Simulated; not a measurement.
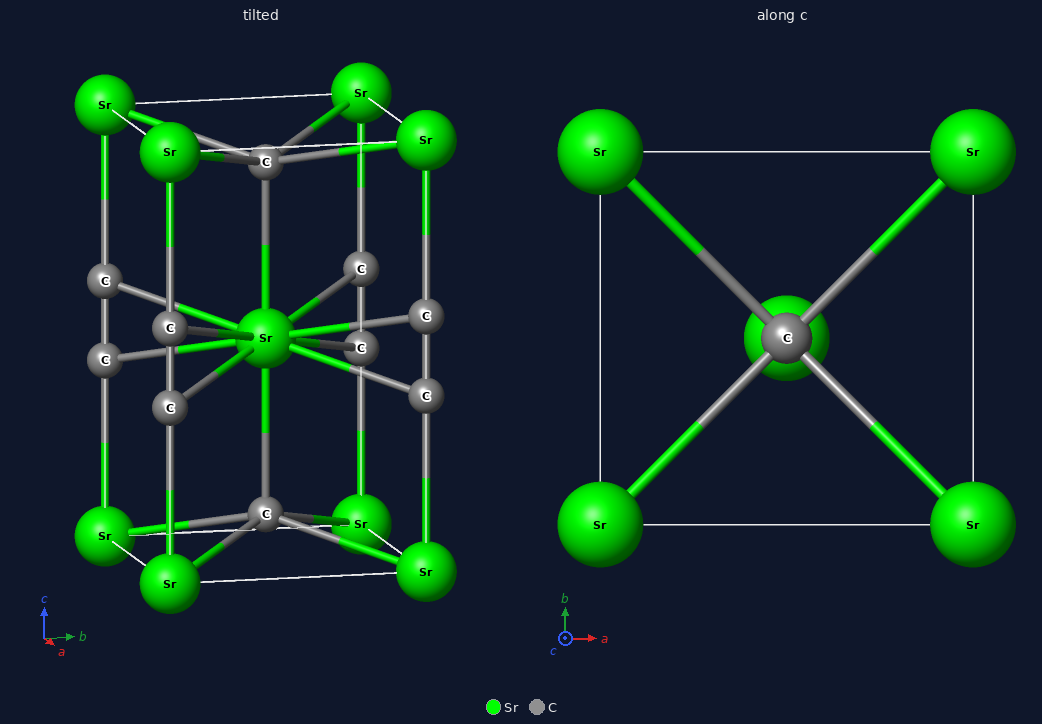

Drawn in the ball-and-stick manner and seen slightly off an axis and along the c axis. One conventional unit cell is framed, with atoms on its boundary repeated. Cell: a = 4.101 Å, b = 4.101 Å, c = 6.806 Å, α = 90.00°, β = 90.00°, γ = 90.00°.

What structure is drawn here?

The material is SrC$_{2}$. Space group I4/mmm (No. 139), lattice body-centred tetragonal. Cell content 2 Sr, 4 C; Z = 2. Each Sr is bonded to ten C at about 2.8 to 3.0 Å. Each C is bonded to five Sr and one C (about 2.8 to 3.0 Å to Sr, 1.3 Å to C). The bonds build a three-dimensional framework.

The model was built from a structure listed in the Materials Project. The final geometry of a relaxation with DFT, r2SCAN, plane waves, PAW is shown.

The r2SCAN relaxation behind this (3 atoms in its input) took 15 s of wall time on 2 threads of Arm Neoverse V2, with a peak memory of 0.57 GiB. The host was shared, so the time is rough. The program was a development build.
